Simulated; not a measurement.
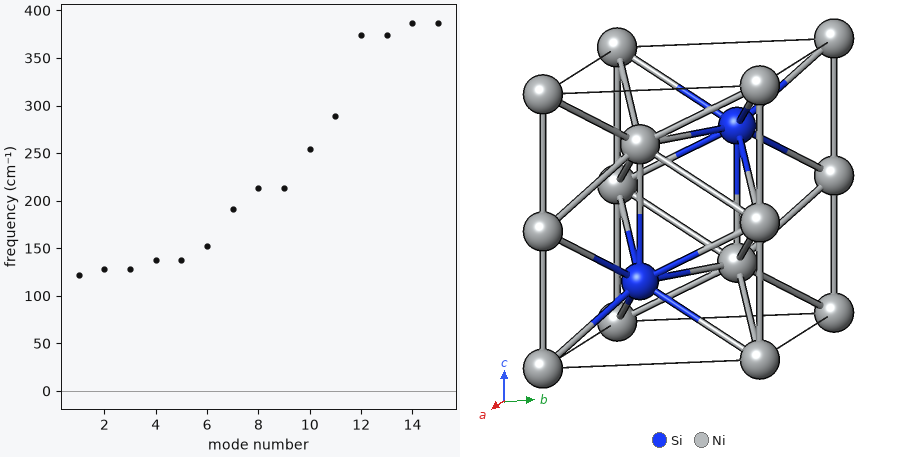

Computed with an electronic-structure code: harmonic phonon frequencies at the zone centre with atoms at rest in the given cell, without the long-range term of polar modes, the three translations left out, imaginary frequencies are negative; plane waves with PAW datasets, Γ-centred k mesh. Level: PBE, no spin polarisation.

wave cutoff 420 eV; k mesh 12×12×8; occupations Fermi–Dirac; smearing width 0.15 eV; pressure 0 GPa; phonon method linear response.

Structure:
```
Si Ni
1.0
     3.91392    0.00000    0.00000
    -1.95696    3.38955    0.00000
     0.00000    0.00000    4.99418
Si Ni
2 4
Cartesian
  0.0000 2.2597 3.7456
  1.9570 1.1299 1.2485
  0.0000 0.0000 0.0000
  0.0000 0.0000 2.4971
  0.0000 2.2597 1.2485
  1.9570 1.1299 3.7456
```

Figure. Zone-centre optical phonon frequencies (the three acoustic modes are left out) for SiNi₂, space group P6_3/mmc (No. 194). The conventional cell is drawn beside the plot.

No frequency is imaginary, so the structure is stable to these displacements (zone-boundary modes weren't tested here). The highest mode lies at 387.2 cm⁻¹. The optical modes lie at 121.4, 128.4 (×2), 138.1 (×2), 152.7, 191.6, 213.2 (×2), 254.1, 289.1, 374.3 (×2), 387.2 (×2) cm⁻¹.

Caveats: metal sensitive to the k mesh; no spin polarisation, a magnetic state may lie lower.

The PBE phonon run behind this took 15 min on one thread of AMD EPYC 9R45 (Zen 5), with a peak memory of 2.5 GiB. The command was `dft run input.yaml --threads 1 --pin off --max-ram 2560MiB --backend cpu --events-out ev --progress --plain --runs-dir out`. The host was shared with other jobs. The program was a development build.
